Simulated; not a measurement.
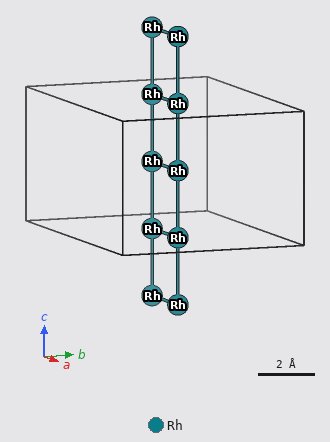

The input geometry (ball-and-stick view of the cell of the calculation, with the vacuum cut short, seen slightly off an axis; bonded neighbours outside the cell are drawn too).

# Run report: Rh, geometry relaxation (part 1 of 3)

System: Rh (4 atoms in the cell).
Method: DFT PBE, scalar-relativistic, plane waves, PAW, spin-polarised.

The structure derives from an entry of the Crystallography Open Database. It belongs to a series of runs on one base structure; here: ladder chain of atoms. Figures and captions count atoms from 1; the log counts them from 0 in places.

**The program's output**
```
Engine: dft, x86_64-unknown-linux-gnu
Pseudopotentials: kind: paw
Pseudopotential: Rh, paw, valence charge 17, recommended cutoff 420 eV (normal), Rh.paw
Functional definition: PBE
  parameter kappa = 0.804
  parameter beta = 0.06672455060314922
  exchange = pbe_x(kappa = kappa, mu = beta*pi^2/3)
  correlation = pbe_c(beta = beta)
Crystal: 4 atoms, lattice volume = 525.890 Å³
Basis set: ecut = 420 eV, 10273 PW (Γ), exchange–correlation on 160×128×72 points (8 copies of the dense FFT grid, shifted against one another)
Bands: 45, of which v1, the nominal top of the filled ones, is band 34 counted from 1 (33 counted from 0)
Symmetry: 16 space group operations
Space group: Pmmm (ITA 47), of the structure as read, at distance tolerance 8.1e-5 Å
Magnetic group: BNS 47.249 (UNI 347), of the structure as read, at distance tolerance 8.1e-5 Å
k-points: 7 of 13
Non-local potential: Rh, projectors of the file, l = 0: 3, l = 1: 2, l = 2: 2, l = 3: 1
PAW form: soft (Blöchl's): semilocal exchange-correlation on the pseudo side does not see the compensation charge
PAW one-centre angular grid: Rh, 590 points (default); XC on 64 Gauss nodes
Initial density: superposition of atomic densities (neutral atoms: chi_scale 0, normalization atom)
Starting moments: Σ|m| = 6 μB on 4 of 4 sites
Initial wavefunctions: pseudopotential atomic-orbital guess
Functional: x = pbe(κ = 0.804, μ = 0.2195149727645171), c = pbe(β = 0.06672455060314922)
SCF iter   1: F=—  HF=-25602.327090 eV  |F-HF|=—  |Δ(HF+E_count)|=         —  Δρ=1.32e-2 (↑1.32e-2 ↓1.01e-2)  dr2=3.18e0  dr2_m=1.99e-1  M=5.152 μB ∫|m|=5.173 μB  β_m=0.30  ethr=3.10e-3  ⟨swp⟩=7.3  Hψ=2545  notcnv=0
Mixer restart at iter 1: flushing history
preconditioner: auto → LDOS  [metal: Δε(μ)=0.047 eV  Ē_g=4.909 eV  σ=0.050 eV  W_gap=0.45  n_scr=64 (ndim 8)  ℏωp=9.7 eV  f_vac=0.725  D(μ)=5.68/eV (n_scr^D=22)]
spin=Collinear: LDOS preconditioning applied to the charge; magnetization (m = ρ↑ − ρ↓) channel mixes plain (no charge-response kernel on spin).
SCF iter   2: F=—  HF=-25601.469246 eV  |F-HF|=—  |Δ(HF+E_count)|=   8.58e-1  Δρ=8.04e-3 (↑8.04e-3 ↓5.99e-3)  dr2=6.49e-1  dr2_m=9.92e-2  M=5.158 μB ∫|m|=5.175 μB  β_m=0.42  ethr=3.10e-3  ⟨swp⟩=2.0  Hψ=1083  notcnv=0  defer=49
SCF iter   3: F=—  HF=-25601.372226 eV  |F-HF|=—  |Δ(HF+E_count)|=   9.70e-2  Δρ=3.44e-3 (↑3.44e-3 ↓3.15e-3)  dr2=4.16e-2  dr2_m=3.52e-2  M=4.851 μB ∫|m|=4.899 μB  β_m=0.61  ethr=9.54e-4  ⟨swp⟩=2.1  Hψ=986  notcnv=0  defer=49
SCF iter   4: F=—  HF=-25601.625169 eV  |F-HF|=—  |Δ(HF+E_count)|=         —  Δρ=1.02e-2 (↑1.02e-2 ↓7.95e-3)  dr2=5.65e-2  dr2_m=3.58e-1  M=3.239 μB ∫|m|=3.330 μB  β_m=1.00  ethr=6.11e-5  ⟨swp⟩=2.3  Hψ=1067  notcnv=0  defer=53  κ⁻¹=7.0e-3(r=2)
SCF iter   5: F=—  HF=-25601.541890 eV  |F-HF|=—  |Δ(HF+E_count)|=   8.33e-2  Δρ=1.41e-3 (↑7.55e-4 ↓1.41e-3)  dr2=2.42e-2  dr2_m=2.18e-3  M=3.194 μB ∫|m|=3.255 μB  β_m=0.61  ethr=7.35e-5  ⟨swp⟩=2.4  Hψ=1205  notcnv=0  defer=53
SCF iter   6: F=—  HF=-25601.538042 eV  |F-HF|=—  |Δ(HF+E_count)|=   3.85e-3  Δρ=5.46e-4 (↑4.59e-4 ↓5.46e-4)  dr2=1.29e-3  dr2_m=8.88e-4  M=3.211 μB ∫|m|=3.265 μB  β_m=0.62  ethr=3.56e-5  ⟨swp⟩=2.1  Hψ=1045  notcnv=0  defer=50
SCF iter   7: F=—  HF=-25601.538854 eV  |F-HF|=—  |Δ(HF+E_count)|=   8.12e-4  Δρ=3.13e-4 (↑1.66e-4 ↓3.13e-4)  dr2=1.78e-4  dr2_m=2.35e-4  M=3.194 μB ∫|m|=3.247 μB  β_m=0.81  ethr=1.90e-6  ⟨swp⟩=2.0  Hψ=1002  notcnv=0  defer=50
SCF iter   8: F=—  HF=-25601.539062 eV  |F-HF|=—  |Δ(HF+E_count)|=   2.09e-4  Δρ=1.43e-4 (↑4.43e-5 ↓1.43e-4)  dr2=2.72e-5  dr2_m=3.43e-5  M=3.190 μB ∫|m|=3.241 μB  β_m=0.91  ethr=2.62e-7  ⟨swp⟩=2.5  Hψ=1032  notcnv=0  defer=50
SCF iter   9: F=—  HF=-25601.538841 eV  |F-HF|=—  |Δ(HF+E_count)|=   2.22e-4  Δρ=4.20e-5 (↑1.86e-5 ↓4.20e-5)  dr2=2.12e-6  dr2_m=3.57e-6  M=3.187 μB ∫|m|=3.236 μB  β_m=0.95  ethr=3.99e-8  ⟨swp⟩=2.5  Hψ=1152  notcnv=0  defer=50
SCF iter  10: F=—  HF=-25601.538843 eV  |F-HF|=—  |Δ(HF+E_count)|=   2.57e-6  Δρ=1.10e-5 (↑2.58e-6 ↓1.10e-5)  dr2=4.16e-7  dr2_m=1.48e-7  M=3.186 μB ∫|m|=3.236 μB  β_m=0.97  ethr=3.12e-9  ⟨swp⟩=2.1  Hψ=1063  notcnv=0  defer=50
SCF iter  11: F=—  HF=-25601.538844 eV  |F-HF|=—  |Δ(HF+E_count)|=   8.51e-8  Δρ=2.31e-6 (↑1.31e-6 ↓2.31e-6)  dr2=1.74e-8  dr2_m=5.15e-9  M=3.186 μB ∫|m|=3.235 μB  β_m=0.92  ethr=6.12e-10  ⟨swp⟩=2.5  Hψ=1084  notcnv=0  defer=50
SCF iter  12: F=-25601.538844 eV  HF=-25601.538844 eV  |F-HF|=9.53e-10  |Δ(HF+E_count)|=   3.30e-9  Δρ=8.47e-7 (↑3.88e-7 ↓8.47e-7)  dr2=2.69e-9  dr2_m=7.77e-10  M=3.186 μB ∫|m|=3.235 μB  ethr=2.56e-11  ⟨swp⟩=14.2  Hψ=4164  notcnv=0
SCF 1 converged in 12 iterations: F = -25601.538844 eV  dr2 = 2.69e-9
  greatest PAW one-centre occupation: 1.000 electrons in one spin orbital (limit 2), on the Rh atom at site 3 (counted from 0), in its partial waves of l = 0
relax step   1: F+E_penalty+E_count = -25601.53884351 eV  Δ(F+E_penalty+E_count) = +0.000e0 eV  max|allowed force component| = 1.297e0 eV/Å  Δτ_max = 0.0000 Å  P = -1.439 GPa  Ω = 525.890 Å³  fix = [a, b, alpha, beta, gamma]  reactions: a -2.020, b -0.009 GPa  (12 SCF iters, dr2 threshold 1.00e-7 eV, accepted)
Crystal: 4 atoms, lattice volume = 510.098 Å³
Basis set: ecut = 420 eV, 9975 PW (Γ), exchange–correlation on 160×128×72 points (8 copies of the dense FFT grid, shifted against one another)
Initial density: handed on by an earlier stage of this run
Starting moments: Σ|m| = 6 μB on 4 of 4 sites; this step starts from the density that it was given
Initial wavefunctions: those handed on with the density
iter 1 solved again at ethr=2.42e-4 eV; its pass at ethr=3.10e-3 eV (dr2=1.65e-1 eV) is discarded
SCF iter   1: F=—  HF=-25601.720371 eV  |F-HF|=—  |Δ(HF+E_count)|=         —  Δρ=8.69e-3 (↑8.51e-3 ↓8.69e-3)  dr2=1.72e-1  dr2_m=2.21e-1  M=3.074 μB ∫|m|=3.093 μB  β_m=0.30  ethr=2.42e-4  ⟨swp⟩=2.0  Hψ=3123  notcnv=0
preconditioner: auto → LDOS  [metal: Δε(μ)=0.018 eV  Ē_g=5.193 eV  σ=0.050 eV  W_gap=0.20  n_scr=64 (ndim 8)  ℏωp=9.9 eV  f_vac=0.757  D(μ)=9.10/eV (n_scr^D=52)]
spin=Collinear: LDOS preconditioning applied to the charge; magnetization (m = ρ↑ − ρ↓) channel mixes plain (no charge-response kernel on spin).
SCF iter   2: F=—  HF=-25601.750246 eV  |F-HF|=—  |Δ(HF+E_count)|=   2.99e-2  Δρ=6.28e-3 (↑5.92e-3 ↓6.28e-3)  dr2=6.61e-2  dr2_m=1.17e-1  M=3.047 μB ∫|m|=3.081 μB  β_m=0.63  ethr=2.42e-4  ⟨swp⟩=2.0  Hψ=775  notcnv=0
SCF iter   3: F=—  HF=-25601.815180 eV  |F-HF|=—  |Δ(HF+E_count)|=   6.49e-2  Δρ=1.02e-3 (↑5.42e-4 ↓1.02e-3)  dr2=4.85e-3  dr2_m=1.78e-3  M=3.050 μB ∫|m|=3.105 μB  β_m=0.63  ethr=9.72e-5  ⟨swp⟩=2.4  Hψ=1173  notcnv=0
SCF iter   4: F=—  HF=-25601.815478 eV  |F-HF|=—  |Δ(HF+E_count)|=   2.98e-4  Δρ=3.13e-4 (↑2.30e-4 ↓3.13e-4)  dr2=3.93e-4  dr2_m=1.69e-4  M=3.058 μB ∫|m|=3.116 μB  β_m=0.76  ethr=7.13e-6  ⟨swp⟩=2.0  Hψ=1052  notcnv=0
SCF iter   5: F=—  HF=-25601.816022 eV  |F-HF|=—  |Δ(HF+E_count)|=   5.44e-4  Δρ=7.77e-5 (↑7.77e-5 ↓7.68e-5)  dr2=8.86e-5  dr2_m=1.17e-5  M=3.063 μB ∫|m|=3.123 μB  β_m=0.74  ethr=5.78e-7  ⟨swp⟩=2.4  Hψ=1175  notcnv=0
SCF iter   6: F=—  HF=-25601.816032 eV  |F-HF|=—  |Δ(HF+E_count)|=   1.08e-5  Δρ=6.03e-5 (↑3.53e-5 ↓6.03e-5)  dr2=3.91e-5  dr2_m=7.33e-6  M=3.071 μB ∫|m|=3.131 μB  β_m=0.72  ethr=1.30e-7  ⟨swp⟩=2.2  Hψ=1070  notcnv=0
SCF iter   7: F=—  HF=-25601.816028 eV  |F-HF|=—  |Δ(HF+E_count)|=   4.12e-6  Δρ=2.06e-5 (↑1.26e-5 ↓2.06e-5)  dr2=3.65e-6  dr2_m=9.91e-7  M=3.070 μB ∫|m|=3.131 μB  β_m=0.86  ethr=5.75e-8  ⟨swp⟩=2.4  Hψ=987  notcnv=0
SCF iter   8: F=—  HF=-25601.816029 eV  |F-HF|=—  |Δ(HF+E_count)|=   6.67e-7  Δρ=4.27e-6 (↑3.98e-6 ↓4.27e-6)  dr2=5.52e-7  dr2_m=1.88e-8  M=3.071 μB ∫|m|=3.132 μB  β_m=0.85  ethr=5.37e-9  ⟨swp⟩=2.1  Hψ=885  notcnv=0
iter 9 did not close the SCF: its close was put off until two iterations running show no level that it waits for move by more than its bar (scf_convergence_deferred on its scf_iter line)
SCF iter   9: F=-25601.816029 eV  HF=-25601.816029 eV  |F-HF|=1.76e-8  |Δ(HF+E_count)|=   1.42e-8  Δρ=8.26e-7 (↑7.59e-7 ↓8.26e-7)  dr2=3.73e-8  dr2_m=2.91e-10  M=3.071 μB ∫|m|=3.132 μB  β_m=0.92  ethr=5.88e-10  ⟨swp⟩=9.3  Hψ=4144  notcnv=0
iter 10 did not close the SCF: its close was put off until two iterations running show no level that it waits for move by more than its bar (scf_convergence_deferred on its scf_iter line)
SCF iter  10: F=-25601.816029 eV  HF=-25601.816029 eV  |F-HF|=1.96e-10  |Δ(HF+E_count)|=   1.39e-9  Δρ=5.10e-7 (↑3.96e-7 ↓5.10e-7)  dr2=1.07e-9  dr2_m=6.21e-10  M=3.071 μB ∫|m|=3.132 μB  β_m=0.95  ethr=5.49e-11  ⟨swp⟩=6.8  Hψ=3440  notcnv=0
SCF iter  11: F=-25601.816029 eV  HF=-25601.816029 eV  |F-HF|=6.91e-11  |Δ(HF+E_count)|=  7.02e-10  Δρ=1.08e-7 (↑7.68e-8 ↓1.08e-7)  dr2=5.48e-11  dr2_m=1.51e-11  M=3.071 μB ∫|m|=3.132 μB  ethr=1.57e-12  ⟨swp⟩=5.2  Hψ=3173  notcnv=0
SCF 2 converged in 11 iterations: F = -25601.816029 eV  dr2 = 5.48e-11
relax step   2: F+E_penalty+E_count = -25601.81602897 eV  Δ(F+E_penalty+E_count) = -2.772e-1 eV  max|allowed force component| = 1.202e0 eV/Å  Δτ_max = 0.1436 Å  P = +0.975 GPa  Ω = 510.098 Å³  energy of the carried Pulay correction = +1.108e-3 eV  fix = [a, b, alpha, beta, gamma]  reactions: a +1.718, b -0.009 GPa  (11 SCF iters, dr2 threshold 4.00e-7 eV, accepted)
Crystal: 4 atoms, lattice volume = 514.812 Å³
Basis set: ecut = 420 eV, 10067 PW (Γ), exchange–correlation on 160×128×72 points (8 copies of the dense FFT grid, shifted against one another)
iter 1 solved again at ethr=6.96e-5 eV; its pass at ethr=3.10e-3 eV (dr2=4.73e-2 eV) is discarded
SCF iter   1: F=—  HF=-25601.868710 eV  |F-HF|=—  |Δ(HF+E_count)|=         —  Δρ=4.73e-3 (↑3.95e-3 ↓4.73e-3)  dr2=4.35e-2  dr2_m=5.51e-2  M=3.121 μB ∫|m|=3.191 μB  β_m=0.30  ethr=6.96e-5  ⟨swp⟩=2.1  Hψ=2854  notcnv=0
preconditioner: auto → LDOS  [metal: Δε(μ)=0.014 eV  Ē_g=4.998 eV  σ=0.050 eV  W_gap=0.15  n_scr=64 (ndim 8)  ℏωp=9.8 eV  f_vac=0.748  D(μ)=7.20/eV (n_scr^D=38)]
spin=Collinear: LDOS preconditioning applied to the charge; magnetization (m = ρ↑ − ρ↓) channel mixes plain (no charge-response kernel on spin).
SCF iter   2: F=—  HF=-25601.879926 eV  |F-HF|=—  |Δ(HF+E_count)|=   1.12e-2  Δρ=3.26e-3 (↑2.84e-3 ↓3.26e-3)  dr2=1.58e-2  dr2_m=2.91e-2  M=3.109 μB ∫|m|=3.175 μB  β_m=0.58  ethr=6.40e-5  ⟨swp⟩=2.4  Hψ=827  notcnv=0
SCF iter   3: F=—  HF=-25601.897930 eV  |F-HF|=—  |Δ(HF+E_count)|=   1.80e-2  Δρ=7.68e-4 (↑4.01e-4 ↓7.68e-4)  dr2=3.30e-3  dr2_m=1.18e-3  M=3.141 μB ∫|m|=3.196 μB  β_m=0.55  ethr=2.33e-5  ⟨swp⟩=2.0  Hψ=1178  notcnv=0
SCF iter   4: F=—  HF=-25601.897945 eV  |F-HF|=—  |Δ(HF+E_count)|=   1.50e-5  Δρ=2.07e-4 (↑1.35e-4 ↓2.07e-4)  dr2=1.86e-4  dr2_m=7.99e-5  M=3.125 μB ∫|m|=3.179 μB  β_m=0.67  ethr=4.85e-6  ⟨swp⟩=2.1  Hψ=1053  notcnv=0
SCF iter   5: F=—  HF=-25601.898021 eV  |F-HF|=—  |Δ(HF+E_count)|=   7.67e-5  Δρ=9.12e-5 (↑3.91e-5 ↓9.12e-5)  dr2=1.52e-5  dr2_m=1.32e-5  M=3.128 μB ∫|m|=3.181 μB  β_m=0.83  ethr=2.74e-7  ⟨swp⟩=2.1  Hψ=1033  notcnv=0
SCF iter   6: F=—  HF=-25601.898047 eV  |F-HF|=—  |Δ(HF+E_count)|=   2.56e-5  Δρ=3.26e-5 (↑1.23e-5 ↓3.26e-5)  dr2=6.32e-6  dr2_m=1.44e-6  M=3.125 μB ∫|m|=3.178 μB  β_m=0.83  ethr=2.24e-8  ⟨swp⟩=2.0  Hψ=1194  notcnv=0
SCF iter   7: F=—  HF=-25601.898048 eV  |F-HF|=—  |Δ(HF+E_count)|=   7.02e-7  Δρ=1.19e-5 (↑7.14e-6 ↓1.19e-5)  dr2=7.26e-7  dr2_m=2.44e-7  M=3.125 μB ∫|m|=3.178 μB  β_m=0.90  ethr=9.29e-9  ⟨swp⟩=2.1  Hψ=960  notcnv=0
SCF iter   8: F=-25601.898048 eV  HF=-25601.898048 eV  |F-HF|=2.59e-9  |Δ(HF+E_count)|=   1.90e-8  Δρ=1.98e-6 (↑8.59e-7 ↓1.98e-6)  dr2=8.74e-9  dr2_m=5.80e-9  M=3.125 μB ∫|m|=3.177 μB  ethr=5.88e-10  ⟨swp⟩=9.4  Hψ=4314  notcnv=0
SCF 3 converged in 8 iterations: F = -25601.898048 eV  dr2 = 8.74e-9
relax step   3: F+E_penalty+E_count = -25601.89804753 eV  Δ(F+E_penalty+E_count) = -8.202e-2 eV  max|allowed force component| = 4.704e-1 eV/Å  Δτ_max = 0.0708 Å  P = -0.328 GPa  Ω = 514.812 Å³  energy of the carried Pulay correction = +7.741e-4 eV  fix = [a, b, alpha, beta, gamma]  reactions: a -0.704, b -0.009 GPa  (8 SCF iters, dr2 threshold 4.00e-7 eV, accepted)
Crystal: 4 atoms, lattice volume = 514.153 Å³
Basis set: ecut = 420 eV, 10059 PW (Γ), exchange–correlation on 160×128×72 points (8 copies of the dense FFT grid, shifted against one another)
iter 1 solved again at ethr=4.76e-6 eV; its pass at ethr=3.10e-3 eV (dr2=3.23e-3 eV) is discarded
```

Time and hardware: the PBE cell relaxation behind this (4 atoms in its input) took 77 s of wall time on 2 threads of AMD EPYC 7R13 (Zen 3), with a peak memory of 0.89 GiB. The command was `dft run input.yaml --threads 2 --pin off --max-ram 5120MiB --backend cpu --events-out ev --progress --plain --runs-dir out`. The host was shared, and the program was a development build.
